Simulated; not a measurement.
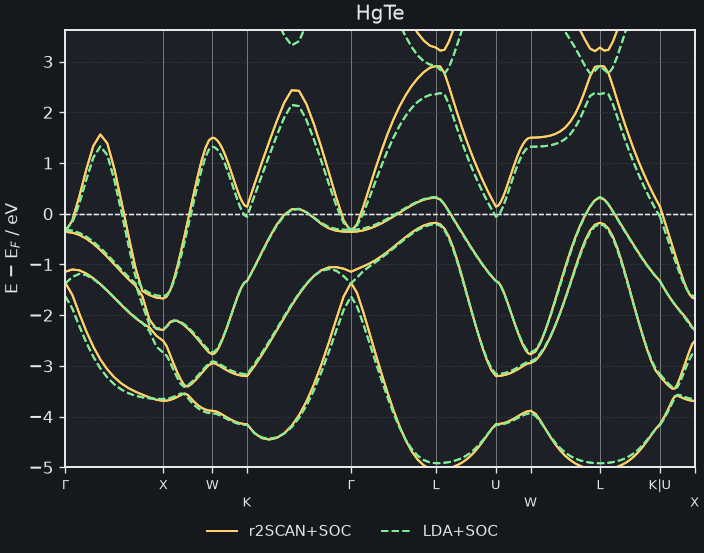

Band structures of rocksalt HgTe, space group Fm-3m, 2 atoms in the primitive cell (cubic a = 6.360 Å), by two methods on the same cell. Each is counted from its own Fermi level.

> What changes from one method to the other?

Both give a metal. Levels within 1 eV of the Fermi level in either run differ by 0.09 eV on average and by 0.29 eV at most (between Γ and L).

Settings. r2SCAN+SOC: built-in PAW, spin-orbit coupling, no magnetisation, 5×5×5 k mesh, 500 eV cutoff, Fermi-Dirac smearing of 0.05 eV. LDA+SOC: built-in PAW, spin-orbit coupling, no magnetisation, 5×5×5 k mesh, 420 eV cutoff, Fermi-Dirac smearing of 0.05 eV.

Bands are joined in order of energy. The cell is at −5 GPa in r2SCAN+SOC and −8 GPa in LDA+SOC. The PAW data sets were made with another functional. The k mesh is thin for a metal, so its Fermi level is uncertain. The usual form of HgTe is zincblende.

Wall time of the runs with 2 atoms in the input: LDA band structure with spin-orbit coupling, 25 s; r2SCAN band structure with spin-orbit coupling, 72 s. They ran on 2 threads of Arm Neoverse V1. This isn't a like-for-like benchmark. The hosts were shared, and the program was a development build.
